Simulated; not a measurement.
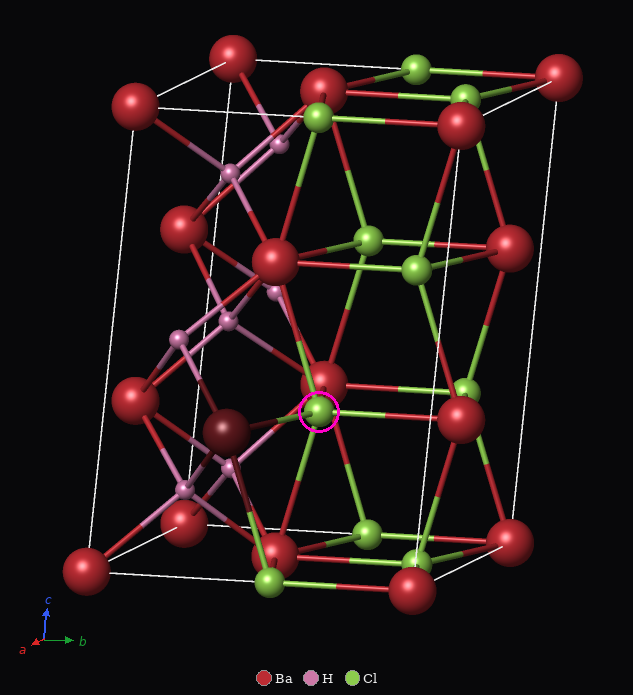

An orthographic ball-and-stick view of the structure, slightly off an axis. The frame is the unit cell; atoms at its boundary are shown with their periodic copies. The neighbours of the ringed atom that lie outside the box are added in fainter colours.

Connected in the drawing: Ba–Cl up to 3.95 Å, Ba–H up to 3.30 Å (cut-off distances).

The composition is BaHCl.

Q: In how many dimensions do the bonds extend?

A: The bonds build a three-dimensional framework.

Q: What sits at the ringed site, and what is around it?

A: It is a chlorine atom, bonded to five Ba.

Q: What structure would it have without the distortion?

A: It is a distorted form of a primitive tetragonal structure, space group P4/nmm (No. 129) within 0.25 Å: PbFCl type.

Its origin is a structure as deposited in the Crystallography Open Database. The cell is a frame of a molecular-dynamics run on it. A calculation with the program used it as input.
